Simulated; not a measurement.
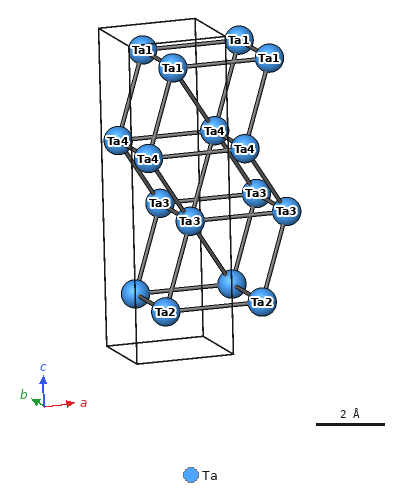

Fig. 1: The structure as given in the input (ball-and-stick view of the cell of the calculation, repeated 2 × 2 × 1, seen slightly off an axis; atoms are numbered from 1 in the order of the input).

## Ta: one change and its effect

System: Ta (C2/m, 4 atoms in the cell).
Method of run A: DFT r2SCAN, scalar-relativistic, plane waves, PAW, no spin polarisation.

The structure derives from an entry of the Crystallography Open Database. Text and figures count atoms from 1; the logs count them from 0 in places.

Input file, run A:
```yaml
crystal:
  lattice:
    - [-1.6522866625, 1.6522866625, -1.6522866625]
    - [-1.6522866625, -1.6522866625, 1.6522866625]
    - [-1.32182933, 6.6091466498, 6.6091466498]
  atoms:
    - { symbol: Ta, position: [-0.35, -0.35, 0.875] }
    - { symbol: Ta, position: [0.45, 0.45, 0.125] }
    - { symbol: Ta, position: [-0.15, -0.15, 0.375] }
    - { symbol: Ta, position: [0.25, 0.25, 0.625] }
basis:
  ecutwfc: 500
kpoints:
  mp_grid: { grid: [22, 22, 7] }
hamiltonian:
  xc: r2scan
scf:
  occupations: { method: gaussian, width: 0.15 }
output:
  forces: true
  stress: true
  eigenvalues: true
```

Command:
```bash
dft run input.yaml --threads 2 --pin off --max-ram 5120MiB --backend cpu --events-out ev --progress --plain --runs-dir out
```

Hardware: 2 threads of AMD EPYC (Zen 5), 32 GiB of memory available, shared host.

Output, shortened to warnings, some set-up lines, iterations and results (run A):
```
Basis set: ecut = 500 eV, 1825 PW (Γ), exchange–correlation on 96×96×288 points (64 copies of the dense FFT grid, shifted against one another)
Symmetry: 4 space group operations
k-points: 892 of 3388
Initial density: superposition of atomic densities (neutral atoms: chi_scale 0, normalization atom), corrected by the library's trained network
[...]
SCF iter   1: F=—  HF=-39775.897663 eV  |F-HF|=—  |Δ(HF+E_count)|=         —  Δρ=8.97e-3  dr2=2.60e-1  dr2_τ=6.85e-2  ethr=1.77e-3  ⟨swp⟩=4.5  Hψ=116009  notcnv=0
SCF iter   2: F=—  HF=-39775.970493 eV  |F-HF|=—  |Δ(HF+E_count)|=   7.28e-2  Δρ=4.90e-3  dr2=1.75e-2  dr2_τ=3.09e-3  ethr=5.01e-4  ⟨swp⟩=1.0  Hψ=35682  notcnv=0  defer=8
SCF iter   3: F=—  HF=-39775.973549 eV  |F-HF|=—  |Δ(HF+E_count)|=   3.06e-3  Δρ=2.01e-3  dr2=6.27e-3  dr2_τ=4.24e-4  ethr=3.37e-5  ⟨swp⟩=1.3  Hψ=28437  notcnv=0  defer=8
SCF iter   4: F=—  HF=-39775.973955 eV  |F-HF|=—  |Δ(HF+E_count)|=   4.06e-4  Δρ=4.23e-4  dr2=2.24e-4  dr2_τ=6.89e-6  ethr=1.21e-5  ⟨swp⟩=2.2  Hψ=35297  notcnv=0  defer=8
SCF iter   5: F=—  HF=-39775.973937 eV  |F-HF|=—  |Δ(HF+E_count)|=   1.76e-5  Δρ=1.03e-4  dr2=8.30e-5  dr2_τ=2.32e-6  ethr=4.31e-7  ⟨swp⟩=2.0  Hψ=36584  notcnv=0  defer=8
SCF iter   6: F=—  HF=-39775.973935 eV  |F-HF|=—  |Δ(HF+E_count)|=   2.93e-6  Δρ=3.54e-5  dr2=7.82e-6  dr2_τ=2.05e-8  ethr=1.60e-7  ⟨swp⟩=1.0  Hψ=27862  notcnv=0  defer=8
SCF iter   7: F=—  HF=-39775.973934 eV  |F-HF|=—  |Δ(HF+E_count)|=   2.99e-7  Δρ=1.06e-5  dr2=2.50e-7  dr2_τ=3.33e-9  ethr=1.50e-8  ⟨swp⟩=1.0  Hψ=27869  notcnv=0  defer=8
SCF iter   8: F=-39775.973934 eV  HF=-39775.973934 eV  |F-HF|=1.75e-8  |Δ(HF+E_count)|=   6.64e-9  Δρ=2.27e-6  dr2=1.94e-8  dr2_τ=1.02e-9  ethr=1.92e-10  ⟨swp⟩=8.2  Hψ=102261 …
SCF 1 converged in 8 iterations: F = -39775.973934 eV  dr2 = 1.94e-8
SCF converged after 8 iterations
Free energy (F): -39775.973934 eV
Harris-Foulkes:  -39775.973934 eV  (|F-HF|=1.75e-8)
Internal energy: -39775.927550 eV  (E = F + TS)
E sigma→0 (E₀):  -39775.950742 eV
Entropy (-TS):   -0.046384 eV (-11.596 meV/atom)
Fermi energy:    18.582497 eV
--- Per-component energies (eV) ---
  E_band       = -470.394200
  E_kinetic    = 1471.082947
  E_local      = -2246.732321  (includes V_loc(G=0)·N_el)
  E_nonlocal   = 62.499099
  E_hartree    = 785.008086
  E_xc         = -818.162712
  E_vxc        = -889.233768  (∫ρ·V_xc dr)
  E_paw        = -33693.029431  (= ΣΔE_a)
  E_vpaw       = -483.135372  (= ΣTr[D̂ρ^β])
  E_aug_tail   = 0.000327  (compensation charges beyond the density's cutoff)
  E_vtau       = 45.111141  (kinetic-family band-sum trace: ∫τ·v_τ [+ j·A + Jᵃ·Aᵃ] dr)
  E_ewald      = -5333.568424
  E_core_change = -3.025121  (= ΣΔE_core)
  E_smearing   = -0.046384  (= −TS)
  E_closure    = 0.000000  (closes the sum)
  Σ components = -39775.973934   (vs F -39775.973934, Δ=0.00e0)
--- Forces (eV/Å), atoms counted from 1 ---
  atom   1  Ta    -1.34622520    -2.68267378    -2.68267378
  atom   2  Ta     1.34622520     2.68267378     2.68267378
  atom   3  Ta    -0.24916680    -0.29197626    -0.29197626
  atom   4  Ta     0.24916680     0.29197626     0.29197626
  max |Σ_I F_I| component: 4.44e-16 eV/Å
--- Stress (GPa, compression-positive) ---
       -2.720647       3.091179       3.091179
        3.091179       7.798322       5.067076
        3.091179       5.067076       7.798322
  P = ⅓ Tr σ = 4.2920 GPa (42.920 kbar)
```

For run B the input was changed thus:
```diff
-  mp_grid: { grid: [22, 22, 7] }
+  mp_grid: { grid: [22, 22, 7], shift: [0.5, 0.5, 0.5] }
```

What does this change do to the results?

The free energy of run B is 0.01 meV per atom higher, which measures how much it depends on this numerical setting. The number of SCF iterations is the same. The irreducible k-points go from 892 to 891.

Output, shortened to warnings, some set-up lines, iterations and results (run B):
```
Basis set: ecut = 500 eV, 1825 PW (Γ), exchange–correlation on 96×96×288 points (64 copies of the dense FFT grid, shifted against one another)
Symmetry: 4 space group operations
k-points: 891 of 3388
Initial density: superposition of atomic densities (neutral atoms: chi_scale 0, normalization atom), corrected by the library's trained network
[...]
SCF iter   1: F=—  HF=-39775.897773 eV  |F-HF|=—  |Δ(HF+E_count)|=         —  Δρ=9.00e-3  dr2=2.66e-1  dr2_τ=6.86e-2  ethr=1.77e-3  ⟨swp⟩=4.5  Hψ=115884  notcnv=0
SCF iter   2: F=—  HF=-39775.970426 eV  |F-HF|=—  |Δ(HF+E_count)|=   7.27e-2  Δρ=4.90e-3  dr2=1.77e-2  dr2_τ=3.14e-3  ethr=5.12e-4  ⟨swp⟩=1.0  Hψ=35640  notcnv=0  defer=6
SCF iter   3: F=—  HF=-39775.973508 eV  |F-HF|=—  |Δ(HF+E_count)|=   3.08e-3  Δρ=2.02e-3  dr2=6.31e-3  dr2_τ=4.24e-4  ethr=3.40e-5  ⟨swp⟩=1.2  Hψ=28195  notcnv=0  defer=6
SCF iter   4: F=—  HF=-39775.973922 eV  |F-HF|=—  |Δ(HF+E_count)|=   4.13e-4  Δρ=4.28e-4  dr2=2.37e-4  dr2_τ=7.22e-6  ethr=1.21e-5  ⟨swp⟩=2.2  Hψ=34634  notcnv=0  defer=6
SCF iter   5: F=—  HF=-39775.973903 eV  |F-HF|=—  |Δ(HF+E_count)|=   1.90e-5  Δρ=1.05e-4  dr2=8.72e-5  dr2_τ=2.43e-6  ethr=4.55e-7  ⟨swp⟩=2.0  Hψ=36541  notcnv=0  defer=6
SCF iter   6: F=—  HF=-39775.973901 eV  |F-HF|=—  |Δ(HF+E_count)|=   2.02e-6  Δρ=3.67e-5  dr2=8.52e-6  dr2_τ=2.19e-8  ethr=1.68e-7  ⟨swp⟩=1.0  Hψ=27828  notcnv=0  defer=6
SCF iter   7: F=—  HF=-39775.973900 eV  |F-HF|=—  |Δ(HF+E_count)|=   3.30e-7  Δρ=1.10e-5  dr2=2.89e-7  dr2_τ=3.49e-9  ethr=1.64e-8  ⟨swp⟩=1.0  Hψ=27832  notcnv=0  defer=6
SCF iter   8: F=-39775.973900 eV  HF=-39775.973900 eV  |F-HF|=1.79e-8  |Δ(HF+E_count)|=   5.12e-9  Δρ=2.32e-6  dr2=1.98e-8  dr2_τ=1.11e-9  ethr=1.92e-10  ⟨swp⟩=8.2  Hψ=102199 …
SCF 1 converged in 8 iterations: F = -39775.973900 eV  dr2 = 1.98e-8
SCF converged after 8 iterations
Free energy (F): -39775.973900 eV
Harris-Foulkes:  -39775.973900 eV  (|F-HF|=1.79e-8)
Internal energy: -39775.927991 eV  (E = F + TS)
E sigma→0 (E₀):  -39775.950946 eV
Entropy (-TS):   -0.045909 eV (-11.477 meV/atom)
Fermi energy:    18.581972 eV
--- Per-component energies (eV) ---
  E_band       = -470.405066
  E_kinetic    = 1471.086962
  E_local      = -2246.715894  (includes V_loc(G=0)·N_el)
  E_nonlocal   = 62.490135
  E_hartree    = 784.997494
  E_xc         = -818.164418
  E_vxc        = -889.233744  (∫ρ·V_xc dr)
  E_paw        = -33693.029053  (= ΣΔE_a)
  E_vpaw       = -483.135072  (= ΣTr[D̂ρ^β])
  E_aug_tail   = 0.000327  (compensation charges beyond the density's cutoff)
  E_vtau       = 45.109752  (kinetic-family band-sum trace: ∫τ·v_τ [+ j·A + Jᵃ·Aᵃ] dr)
  E_ewald      = -5333.568424
  E_core_change = -3.025121  (= ΣΔE_core)
  E_smearing   = -0.045909  (= −TS)
  E_closure    = 0.000000  (closes the sum)
  Σ components = -39775.973900   (vs F -39775.973900, Δ=0.00e0)
--- Forces (eV/Å), atoms counted from 1 ---
  atom   1  Ta    -1.34194940    -2.68274259    -2.68274259
  atom   2  Ta     1.34194940     2.68274259     2.68274259
  atom   3  Ta    -0.24695182    -0.28976867    -0.28976867
  atom   4  Ta     0.24695182     0.28976867     0.28976867
  max |Σ_I F_I| component: 2.50e-16 eV/Å
--- Stress (GPa, compression-positive) ---
       -2.690996       3.080986       3.080986
        3.080986       7.806337       5.024854
        3.080986       5.024854       7.806337
  P = ⅓ Tr σ = 4.3072 GPa (43.072 kbar)
```

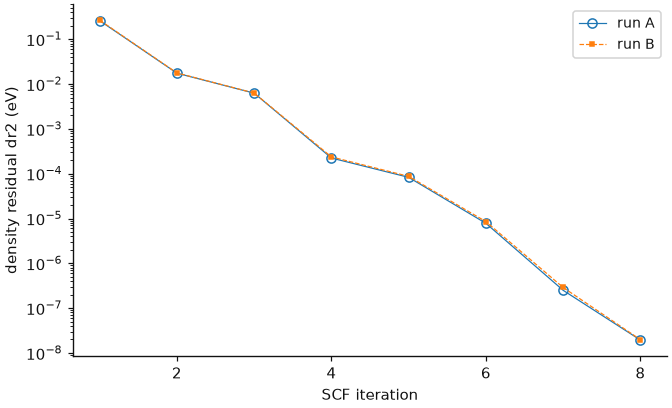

Fig. 2: Convergence of the two runs: density residual dr2 against the SCF iteration. Run A takes 8 iterations in all, and run B takes 8.

The two runs side by side:

| quantity | run A | run B |
| --- | --- | --- |
| outcome | converged | converged |
| free energy per atom (eV) | −9943.9935 | −9943.9935 |
| energy per atom, smearing taken to zero (eV) | −9943.9877 | −9943.9877 |
| gap on the mesh (eV) | 0.00 | 0.00 |
| pressure (GPa) | 4.29 | 4.31 |
| largest force (eV/Å) | 4.026 | 4.024 |
| SCF iterations | 8 | 8 |
| irreducible k-points | 892 | 891 |
| plane waves at Γ | 1825 | 1825 |
| wall time (shared host) | 42 s | 35 s |

For both runs: Spin–orbit coupling is left out, which matters for Ta.
